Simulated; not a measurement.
Ta

Input file:

```
crystal:
  lattice:
    - [2.8879886116, 0.0, 0.0]
    - [-1.4439943058, 2.5010715035, 0.0]
    - [0.0, 0.0, 5.1181138655]
  atoms:
    - { symbol: Ta, position: [0.6666666667, 0.3333333333, 0.75] }
    - { symbol: Ta, position: [0.3333333333, 0.6666666667, 0.25] }
basis:
  ecutwfc: 500
kpoints:
  mp_grid: { grid: [12, 12, 8] }
hamiltonian:
  xc: r2scan
scf:
  occupations: { method: gaussian, width: 0.15 }
output:
  forces: true
  stress: true
  eigenvalues: true
  write_density: true
  write_potential: true
  elf: true
  volumetric_format: npy
```

Run with:

```sh
dft run input.yaml --threads 2 --pin off --max-ram 5120MiB --backend cpu --events-out ev --progress --plain --runs-dir out
```

Below, planes, directions and counts refer to the conventional cell (a = 2.89 Å, b = 2.89 Å, c = 5.12 Å, α = 90.00°, β = 90.00°, γ = 120.00°).

Space group P6₃/mmc; a cell that goes back to a database of computed crystals (as listed there, or changed since), not necessarily the ambient phase.

Method: DFT r2SCAN, scalar-relativistic, plane waves, PAW.

Question: What can the converged valence pseudo-density and electron localisation function tell about the bonding?

Answer: Ta–Ta (2.89 Å): the density is about 0.3 e/Å³ at the midpoint; the ELF is about 0.30 at the midpoint.

Question: Does the calculation make it a metal, or give it a gap?

Answer: It is metallic or semimetallic at this level of theory: no gap opens.

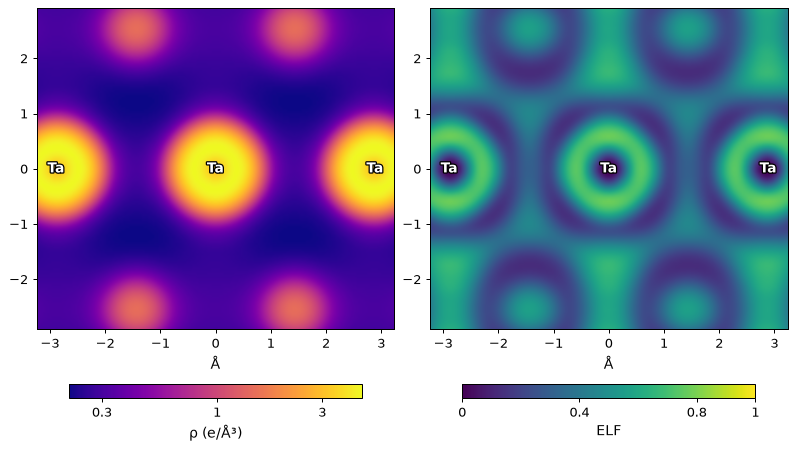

Computed valence pseudo-density and electron localisation function on the (010) plane of the conventional cell, in this order. Atoms just off the plane (Ta, 0.8 Å away) can leave unmarked features too.
